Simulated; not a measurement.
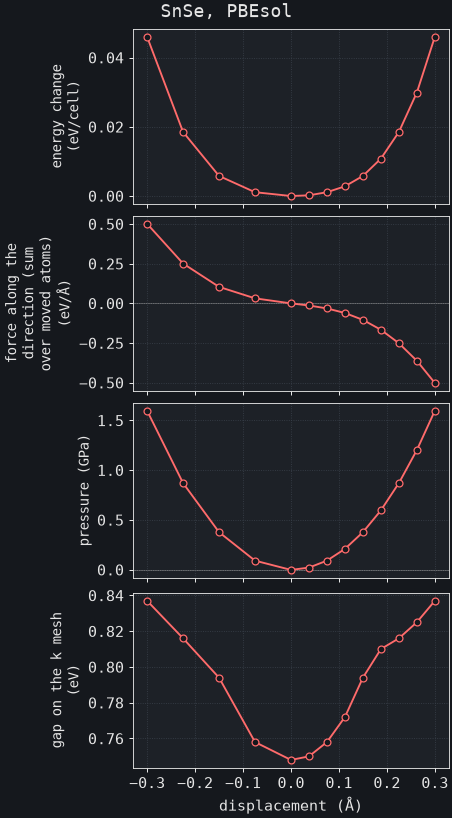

Energy change, force along the direction (sum over moved atoms), pressure and gap on the k mesh against displacement for SnSe, space group Fm-3m (No. 225).

The points at displacement −0.225, −0.075, 0.15 and 0.3 follow from computed ones by symmetry.

The energy change is 0.0460 eV/cell at displacement −0.3000 Å and 0.0460 eV/cell at 0.3000 Å; the lowest computed point is at displacement 0.0000 Å (0.0000 eV/cell), in a single well. The force along the direction (sum over moved atoms) falls from 0.50 eV/Å at displacement −0.3000 Å to −0.50 eV/Å at 0.3000 Å, and changes sign near 0.000 Å. The pressure goes from 1.597 GPa at displacement −0.3000 Å to 1.597 GPa at 0.3000 Å, not monotonically, with a low of −0.002 GPa at 0.0000 Å. The gap on the k mesh stays open and runs from 0.837 eV at displacement −0.3000 Å to 0.837 eV at 0.3000 Å, with its least value, 0.748 eV, at 0.0000 Å. The harmonic force constant k (E = k x²/2 near the start) is 0.331 eV/Å².

How it was computed, with an electronic-structure code: all atoms of one element of a crystal moved along a line, all else fixed, by plane-wave density functional theory with PAW datasets, free energies less that of the undisturbed cell, pressure positive in compression; scalar-relativistic. Level: PBEsol, no spin polarisation.

```tsv
setting	value
wave cutoff	420 eV
k mesh	8×8×8
occupations	Gaussian
smearing width	0.05 eV
k shift	(0, 0, 0) (mesh steps)
start	relaxed
moved element	Se
direction	(0, 0, -1) (Cartesian unit vector)
```

Structure:
```yaml
crystal:
  lattice:
    - [0.00000, 2.97275, 2.97275]
    - [2.97275, 0.00000, 2.97275]
    - [2.97275, 2.97275, 0.00000]
  atoms:
    - { symbol: Sn, position: [0.00000, 0.00000, 0.00000] }
    - { symbol: Se, position: [0.50000, 0.50000, 0.50000] }
```

Cost: 9 of the runs behind this (PBEsol single point; inputs of 2 atoms) took 2.1 to 6.7 s of wall time each (median 6.3 s), on one thread (processor not recorded). The program was a development build.
